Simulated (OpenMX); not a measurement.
# TiPbO$_{3}$: 7 runs along one coordinate

System: TiPbO$_{3}$ (5 atoms in the cell).
Method: Kohn-Sham DFT of a periodic cell, PBE, OpenMX 2013 PBE set, no spin polarisation (OpenMX 3.8.5).

The 7 runs differ only in the geometry, by an even scaling of the cell at fixed fractional positions. The structure derives from a Materials Project entry.

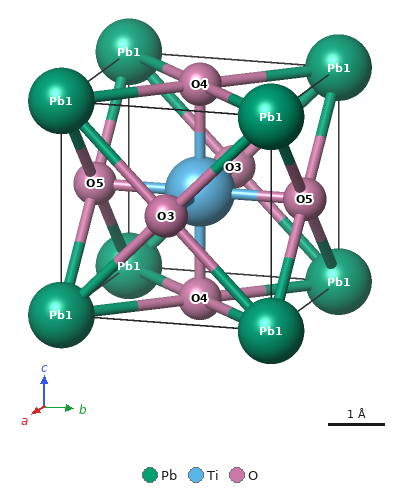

Figure 1. The structure of run 4 (ball-and-stick view of the cell of the calculation, seen slightly off an axis; atoms are numbered from 1 in the order of the input).

### Input of run 4
```
System.CurrrentDirectory             ./
System.Name                          TiPbO3
DATA.PATH                            ./DFT_DATA13
level.of.stdout                      1
level.of.fileout                     1
Species.Number                       3
<Definition.of.Atomic.Species
  Pb  Pb8.0-s3p2d2f2         Pb_PBE13
  Ti  Ti7.0-s3p2d2f1         Ti_PBE13
  O   O6.0-s3p2d2            O_PBE13
Definition.of.Atomic.Species>

Atoms.Number                         5
Atoms.SpeciesAndCoordinates.Unit     FRAC
<Atoms.SpeciesAndCoordinates
    1  Pb    0.0000000000    0.0000000000    0.0000000000   7.000  7.000
    2  Ti    0.5000000000    0.5000000000    0.5000000000   6.000  6.000
    3  O     0.0000000000    0.5000000000    0.5000000000   3.000  3.000
    4  O     0.5000000000    0.5000000000    0.0000000000   3.000  3.000
    5  O     0.5000000000    0.0000000000    0.5000000000   3.000  3.000
Atoms.SpeciesAndCoordinates>

Atoms.UnitVectors.Unit               Ang
<Atoms.UnitVectors
     3.9690490000    0.0000000000    0.0000000000
     0.0000000000    3.9690490000    0.0000000000
     0.0000000000    0.0000000000    3.9690490000
Atoms.UnitVectors>

scf.XcType                           GGA-PBE
scf.SpinPolarization                 off
scf.ElectronicTemperature            580.226
scf.energycutoff                     500.0
scf.maxIter                          100
scf.EigenvalueSolver                 band
scf.Kgrid                            7 7 7
scf.Mixing.Type                      rmm-diisk
scf.Init.Mixing.Weight               0.05
scf.Min.Mixing.Weight                0.001
scf.Max.Mixing.Weight                0.3
scf.Mixing.History                   25
scf.Mixing.StartPulay                8
scf.criterion                        1.0e-8
scf.stress.tensor                    on
MD.Type                              nomd
Band.dispersion                      on
Band.Nkpath                          6
<Band.kpath
   11   0.000000  0.000000  0.000000    0.000000  0.500000  0.000000  G X
   11   0.000000  0.500000  0.000000    0.500000  0.500000  0.000000  X M
   15   0.500000  0.500000  0.000000    0.000000  0.000000  0.000000  M G
   18   0.000000  0.000000  0.000000    0.500000  0.500000  0.500000  G R
   15   0.500000  0.500000  0.500000    0.000000  0.500000  0.000000  R X
   11   0.500000  0.500000  0.000000    0.500000  0.500000  0.500000  M R
Band.kpath>
```

Command:
```bash
openmx TiPbO3.dat -nt 1 > TiPbO3.std
```

Run 2 has the same physical settings and fractional positions; its lattice vectors (Å) are:
```
   3.915407    0.000000    0.000000
   0.000000    3.915407    0.000000
   0.000000    0.000000    3.915407
```

### Results, with one run withheld

| run | volume per atom (Å³) | free energy per atom, from the lowest run given (meV) | gap on the mesh (eV) |
| --- | --- | --- | --- |
| 1 | 11.755 | 28.67 | 1.63 |
| 2 | 12.005 | ? | ? |
| 3 | 12.255 | 3.18 | 1.68 |
| 4 | 12.505 | 0.00 | 1.70 |
| 5 | 12.755 | 2.30 | 1.71 |
| 6 | 13.005 | 9.59 | 1.72 |
| 7 | 13.255 | 21.50 | 1.72 |

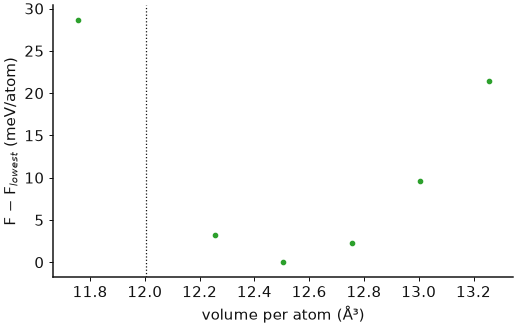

Figure 2. Free energy per atom of the runs given; the dotted line marks run 2.

Fit the runs given and predict run 2.

A cubic polynomial in V^(−2/3) (the Birch–Murnaghan form), fitted to the 6 runs given, misses them by at most 0.03 meV per atom. With x = V^(−2/3) − 0.18495 Å⁻², it reads F = 0.076522 − 452.25 x + 4.5124e+05 x² − 7870.1 x³ (meV per atom). At run 2 it gives 12.55 meV per atom, and the run itself gives 12.52. The fit has its minimum at 12.521 Å³ per atom, where V d²F/dV² gives 177 GPa: the bulk modulus at this level, since symmetry fixes the shape and the positions. The gap on the mesh lies between 1.63 eV (run 1) and 1.72 eV (run 6); run 2 has 1.66 eV. These are gaps of this functional on this mesh, which can miss the band edges; they aren't the measured gap.

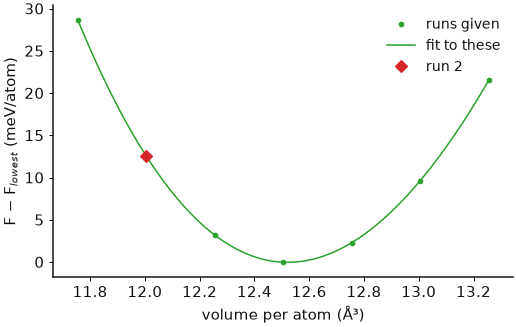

Figure 3. The fit and the withheld run.

### Some lines of the output (run 2)
```
[...]
  Cell_Volume =    405.067241061599 (Bohr^3)
        Total energy (Hartree) at MD = 1
   kloop=0
   kloop=1
   kloop=171
```

Notes: Spin–orbit coupling is left out, which matters for Pb. With a small basis of atomic orbitals these values can differ much from converged plane-wave results.

Wall time of the runs with 5 atoms in the input: PBE single point (6 runs), 8.1 to 10 min each; PBE band structure, 9.5 min. They ran on one thread of Arm Neoverse V1. The times give a sense of scale, and aren't a controlled comparison. The hosts were shared with other jobs.
